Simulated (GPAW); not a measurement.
# TiPd (Pm-3m) in GPAW: equation of state

How stiff is TiPd in PBE, and what volume does it want? The cell is scaled to several volumes.

All numbers are computed with GPAW 26.7.0; they aren't measurements. Logs are shortened: lines on timing, memory, paths and dates and some standing lists are left out, and cuts for length are marked. The log counts tension as positive stress, the text compression.

### 1 The crystal as given

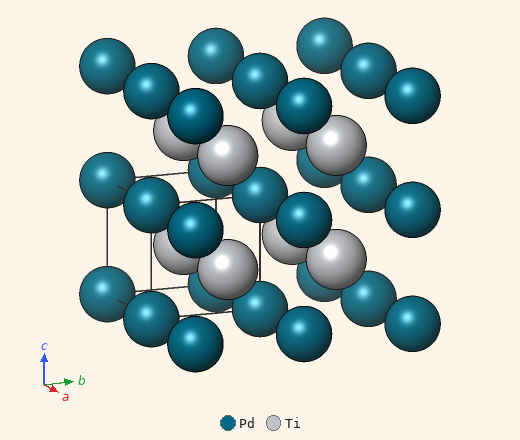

The structure, seen slightly off an axis (palladium blue, titanium light grey).

### 2 Equation of state, PBE

Input file run.py:

```python
from ase import Atoms
from ase.eos import EquationOfState
from ase.io import Trajectory
from ase.units import GPa
from gpaw import GPAW, PW

atoms = Atoms(['Pd', 'Ti'],
              cell=[[3.18, 0.0, 0.0],
                    [0.0, 3.18, 0.0],
                    [0.0, 0.0, 3.18]],
              scaled_positions=[[0.0, 0.0, 0.0],
                                [0.5, 0.5, 0.5]],
              pbc=True)

traj = Trajectory('eos.traj', 'w')
volumes, energies = [], []
for x in [0.94, 0.96, 0.98, 1.0, 1.02, 1.04, 1.06]:
    a = atoms.copy()
    a.set_cell(atoms.cell * x**(1 / 3), scale_atoms=True)
    calc = GPAW(mode=PW(600),
                xc='PBE',
                kpts={'size': (8, 8, 8), 'gamma': True},
                occupations={'name': 'fermi-dirac', 'width': 0.05},
                nbands=27,
                convergence={'density': 1e-05, 'energy': 1e-05},
                maxiter=150,
                txt=f'eos-{x:.2f}.txt')
    a.calc = calc
    energies.append(a.get_potential_energy(force_consistent=True))
    volumes.append(a.get_volume())
    p = -a.get_stress()[:3].mean() / GPa
    calc.write(f'eos-{x:.2f}.gpw')
    traj.write(a)
    print(f'{x:.2f} {volumes[-1]:10.4f} A^3 {energies[-1]:14.6f} eV {p:9.3f} GPa', flush=True)

v0, e0, B = EquationOfState(volumes, energies, eos='birchmurnaghan').fit()
print(f'V0 = {v0:.4f} A^3, E0 = {e0:.6f} eV, B0 = {B / GPa:.2f} GPa')
```

Potentials or basis: GPAW PAW data sets (gpaw-data 1.2.1), pw.

Launch:

```console
OMP_NUM_THREADS=1 python run.py
```

Log:

```text
__  _  _
 | _ |_)|_||  |
 |__||  | ||/\| - 26.7.0

Input parameters:
  mode=PW(ecut=600.0),
  convergence={'density': 1e-05, 'energy': 1e-05},
  kpts=MonkhorstPack(size=(8, 8, 8), gamma=True),
  maxiter=150,
  nbands=27,
  occupations=Occupations(name='fermi-dirac', width=0.05),
  xc=XC(name='PBE')

Diagonalizing LCAO Hamiltonian
Converting LCAO to pw mode
   .-------.
  /|       |
 * |       |
 | |  Ti   |
 | .-------.
 |/       /
 Pd------*

Atoms  # Å, Bohr magnetons
|   | symbol |        x |        y |        z |    initial magnetic moments |
|---|--------|----------|----------|----------|-----------------------------|
| 0 |     Pd | 0.000000 | 0.000000 | 0.000000 | ( 0.0000,  0.0000,  0.0000) |
| 1 |     Ti | 1.557542 | 1.557542 | 1.557542 | ( 0.0000,  0.0000,  0.0000) |

Unit cell  # Å
| periodic |        x |        y |        z |  lengths |    angles |
|----------|----------|----------|----------|----------|-----------|
|      yes | 3.115084 | 0.000000 | 0.000000 | 3.115084 | 90.000000 |
|      yes | 0.000000 | 3.115084 | 0.000000 | 3.115084 | 90.000000 |
|      yes | 0.000000 | 0.000000 | 3.115084 | 3.115084 | 90.000000 |

Number of symmetries: 48
Symmetry operations  # r_c * U_cc + t_c -> r_c
|    | kind |            matrix            |
|----|------|------------------------------|
|  0 |  E   |  1, 0, 0,  0, 1, 0,  0, 0, 1 |
|  1 |  σ   |  1, 0, 0,  0, 1, 0,  0, 0,-1 |
|  2 |  σ   |  1, 0, 0,  0, 0, 1,  0, 1, 0 |
|  3 |  C4  |  1, 0, 0,  0, 0, 1,  0,-1, 0 |
|  4 |  C4  |  1, 0, 0,  0, 0,-1,  0, 1, 0 |
|  5 |  σ   |  1, 0, 0,  0, 0,-1,  0,-1, 0 |
|  6 |  σ   |  1, 0, 0,  0,-1, 0,  0, 0, 1 |
|  7 |  C2  |  1, 0, 0,  0,-1, 0,  0, 0,-1 |
|  8 |  σ   |  0, 1, 0,  1, 0, 0,  0, 0, 1 |
|  9 |  C2  |  0, 1, 0,  1, 0, 0,  0, 0,-1 |
| 10 |  C3  |  0, 1, 0,  0, 0, 1,  1, 0, 0 |
| 11 |  S6  |  0, 1, 0,  0, 0, 1, -1, 0, 0 |
| 12 |  S6  |  0, 1, 0,  0, 0,-1,  1, 0, 0 |
| 13 |  C3  |  0, 1, 0,  0, 0,-1, -1, 0, 0 |
| 14 |  C4  |  0, 1, 0, -1, 0, 0,  0, 0, 1 |
| 15 |  S4  |  0, 1, 0, -1, 0, 0,  0, 0,-1 |
| 16 |  C3  |  0, 0, 1,  1, 0, 0,  0, 1, 0 |
| 17 |  S6  |  0, 0, 1,  1, 0, 0,  0,-1, 0 |
| 18 |  σ   |  0, 0, 1,  0, 1, 0,  1, 0, 0 |
| 19 |  C4  |  0, 0, 1,  0, 1, 0, -1, 0, 0 |
| 20 |  C2  |  0, 0, 1,  0,-1, 0,  1, 0, 0 |
| 21 |  S4  |  0, 0, 1,  0,-1, 0, -1, 0, 0 |
| 22 |  S6  |  0, 0, 1, -1, 0, 0,  0, 1, 0 |
| 23 |  C3  |  0, 0, 1, -1, 0, 0,  0,-1, 0 |
| 24 |  S6  |  0, 0,-1,  1, 0, 0,  0, 1, 0 |
| 25 |  C3  |  0, 0,-1,  1, 0, 0,  0,-1, 0 |
| 26 |  C4  |  0, 0,-1,  0, 1, 0,  1, 0, 0 |
| 27 |  σ   |  0, 0,-1,  0, 1, 0, -1, 0, 0 |
| 28 |  S4  |  0, 0,-1,  0,-1, 0,  1, 0, 0 |
| 29 |  C2  |  0, 0,-1,  0,-1, 0, -1, 0, 0 |
| 30 |  C3  |  0, 0,-1, -1, 0, 0,  0, 1, 0 |
| 31 |  S6  |  0, 0,-1, -1, 0, 0,  0,-1, 0 |
| 32 |  C4  |  0,-1, 0,  1, 0, 0,  0, 0, 1 |
| 33 |  S4  |  0,-1, 0,  1, 0, 0,  0, 0,-1 |
| 34 |  S6  |  0,-1, 0,  0, 0, 1,  1, 0, 0 |
| 35 |  C3  |  0,-1, 0,  0, 0, 1, -1, 0, 0 |
| 36 |  C3  |  0,-1, 0,  0, 0,-1,  1, 0, 0 |
| 37 |  S6  |  0,-1, 0,  0, 0,-1, -1, 0, 0 |
| 38 |  σ   |  0,-1, 0, -1, 0, 0,  0, 0, 1 |
| 39 |  C2  |  0,-1, 0, -1, 0, 0,  0, 0,-1 |
| 40 |  σ   | -1, 0, 0,  0, 1, 0,  0, 0, 1 |
| 41 |  C2  | -1, 0, 0,  0, 1, 0,  0, 0,-1 |
| 42 |  C2  | -1, 0, 0,  0, 0, 1,  0, 1, 0 |
| 43 |  S4  | -1, 0, 0,  0, 0, 1,  0,-1, 0 |
[... 65 lines left out ...]
    projectors
    | kind |    occ | energy [eV] | rcut [Å] |
    |------|--------|-------------|----------|
    |   5s |  0.000 |      -3.315 |    1.228 |
    |   4p |  6.000 |     -51.209 |    1.360 |
    |   5p |  0.000 |      -0.314 |    1.360 |
    |   4d | 10.000 |      -4.047 |    1.228 |
    |    s |        |      23.896 |    1.228 |
    |    d |        |      23.165 |    1.228 |

    Using partial waves for Pd as LCAO basis

  Ti:
    name:    Titanium
    Z:       22.0
    valence: 12
    core:    10
    charge:  0.0  # [|e|]
    compensation charges:
      type: gauss
      rc: 0.38  # [Å]
      lmax: 2
    cutoffs:
      filter: 2.23  # [Å]
      core: 1.02  # [Å]
    projectors
    | kind |    occ | energy [eV] | rcut [Å] |
    |------|--------|-------------|----------|
    |   3s |  2.000 |     -62.623 |    1.270 |
    |   4s |  2.000 |      -4.466 |    1.270 |
    |   3p |  6.000 |     -38.862 |    1.058 |
    |   4p |  0.000 |      -1.466 |    1.058 |
    |   3d |  2.000 |      -4.258 |    1.058 |
    |    d |        |      22.953 |    1.058 |

    Using partial waves for Ti as LCAO basis

Reference energy: -160451.505000  # eV

eigensolver:
  PPCG
  Converge bands: occupied
  niter=2

density mixing:
  MSR1-Mixer
  Pratt-step length: 0.05
  Maximum mixing coefficient: 0.75
  Old densities: 10
  SVD Regularization: 0.005
  Good broyden scale: 1.0
  Trust region scale: 1.0
  Backstep threshold: 4.0
  History deletion threshold: 6.0
  Fourier metric: weight=20.0, sigma=0.015

occupation numbers:
  Fermi-Dirac:
    width: 0.0500  # eV

poisson solver:
  ecut: 4800.0  # eV

xc functional:
  name: PBE with 2 nearest neighbor stencil

convergence criteria:
- Maximum integral of absolute [dens]ity change: 1e-05 electrons / valence electron
- Maximum [total energy] change in last 3 cyles: 1e-05 eV / valence electron
- Maximum integral of absolute [eigenst]ate change: 4e-08 eV^2 / valence electron
maximum number of iterations: 150

SCF iterations
|iter     | |      energy | eigst |  dens |
|---------|-|-------------|-------|-------|
|iter:   1| |  -16.767785 | +0.14 |       |
|iter:   2| |  -13.006066 | -1.53 | -0.66 |
|iter:   3| |  -12.081736 | -1.98 | -1.03 |
|iter:   4| |  -11.506450 | -1.64 | -1.20 |
|iter:   5| |  -11.444225 | -2.65 | -1.68 |
|iter:   6| |  -11.412442 | -3.43 | -1.89 |
|iter:   7| |  -11.410308 | -3.39 | -2.24 |
|iter:   8| |  -11.406490 | -4.19 | -2.34 |
|iter:   9| |  -11.406296 | -5.19 | -2.88 |
|iter:  10| |  -11.406311c| -6.52 | -3.59 |
|iter:  11| |  -11.406323c| -7.44c| -4.08 |
|iter:  12| |  -11.406323c| -8.43c| -5.22c|

Converged in 12 steps
Energy contributions relative to reference atoms: (reference = -160451.505000)

Energy contributions:
  Kinetic:           5.959539
  Coulomb:         -10.682940
  Zero:             -0.048724
  External:          0.000000
  Xc:               -6.619801
  Entropy:          -0.028795
  Spinorbit:         0.000000
  ----------------------------
  Free energy:     -11.420720
  Extrapolated:    -11.406323

dipole moment: (-9.340858, -9.340858, -9.340858)  # |e|*Ang

Fermi level: 10.464
Eigenvalues  # (at kpt = [0.000, 0.000, 0.000])
| band index |      eig [eV] | occ [0-2] |
|------------|---------------|-----------|
|          0 |       -46.939 |     2.000 |
|        ... |               |           |
|          5 |       -23.101 |     2.000 |
|          6 |       -23.101 |     2.000 |
|          7 |         2.893 |     2.000 |
|          8 |         4.963 |     2.000 |
|          9 |         4.963 |     2.000 |
|         10 |         7.284 |     2.000 |
[... 8 lines left out ...]
|         19 |        18.867 |     0.000 |
|         20 |        18.867 |     0.000 |
|        ... |               |           |
|         26 |        28.593 |     0.000 |

No gap
No difference between direct/indirect transitions

Stress tensor  # eV/Ang^3
|         x |         y |         z |
|-----------|-----------|-----------|
| -0.063515 |  0.000000 |  0.000000 |
|  0.000000 | -0.063515 |  0.000000 |
|  0.000000 |  0.000000 | -0.063515 |

# Writing to eos-0.94.gpw (mode='')
```

Wall time 2.6 min (1 thread of Arm Neoverse V1, shared host); peak memory 0.24 GiB.

Results:

- Equilibrium volume: 16.07 Å³/atom
- Bulk modulus: 151 GPa
- Pressure derivative of the bulk modulus: 4.5

Energy against volume, from the lowest point:
```tsv
volume (Å³/atom)	energy (meV/atom)
15.114	30.29
15.436	12.89
15.757	3.00
16.079	0.00
16.400	3.03
16.722	11.48
17.043	24.85
```

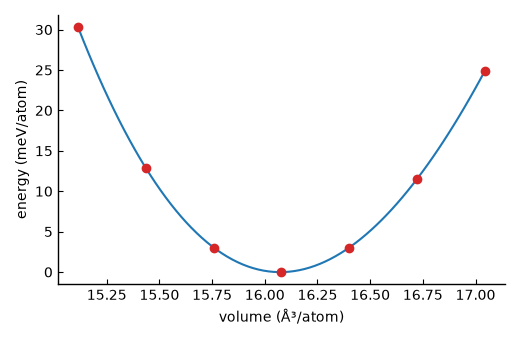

Energy against volume with the fitted curve.
